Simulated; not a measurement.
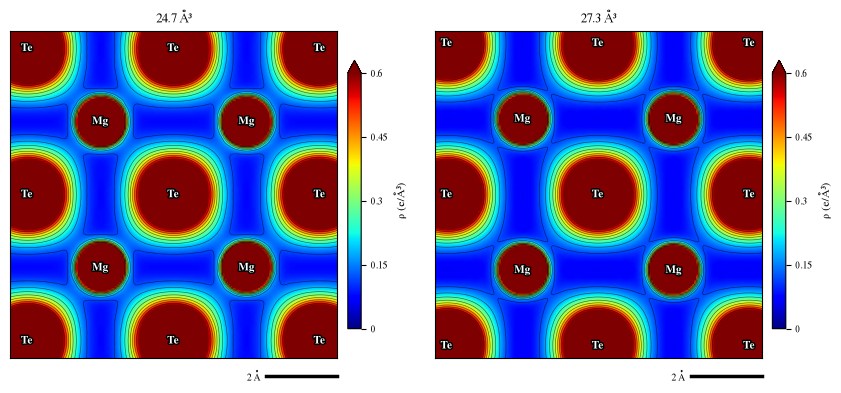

MgTe. The valence pseudo-density of cells scaled evenly to different volumes (given per atom above each panel), on the (011) plane of each (indices in the axes of the cell below), at one length scale and on one colour scale.

A structure from a database of computed crystals, not necessarily the ambient phase.

Method: Kohn-Sham DFT of a periodic cell, PBE0, built-in PAW.

Core electrons are frozen (PAW), and the valence fields are smoothed inside the atomic spheres.

The largest cell:

```xyz
2
Lattice="0.0000 3.0115 3.0115 3.0115 0.0000 3.0115 3.0115 3.0115 0.0000" Properties=species:S:1:pos:R:3 pbc="T T T"
Te    3.0115    3.0115    3.0115
Mg    0.0000    0.0000    0.0000
```

| volume (Å³/atom) | Mg–Te contact in the plane (Å) | ρ at its midpoint (e/Å³) | pressure (GPa) | gap on the mesh (eV) | 
| --- | --- | --- | --- | --- |
| 24.69 | 2.912 | 0.249 | 3.6 | 1.80 | 
| 25.21 | 2.932 | ? | ? | ? | 
| 27.31 | 3.012 | 0.218 | −1.8 | 1.71 | 

Q: Estimate the missing row, and compare with the calculation.

A: Over the known rows ln ρ falls by 1.33 per Å of Mg–Te distance (the line through the two), which gives 0.242 e/Å³ at 2.932 Å; the calculation gives 0.242 e/Å³. For the pressure, a straight line in volume between the neighbouring rows gives 2.5 GPa; the calculation gives 2.3. For the gap on the mesh, a straight line in volume between the neighbouring rows gives 1.78 eV; the calculation gives 1.78.

Time and hardware: 3 timed runs behind this (PBE0 single point; inputs of 2 atoms) took 8.2 to 8.5 s of wall time each, on 2 threads of Arm Neoverse V1. Launch command: `dft run input.yaml --threads 2 --pin off --max-ram 5632MiB --backend cpu --events-out ev --progress --plain --runs-dir out`. The hosts were shared with other jobs. The program was a development build.
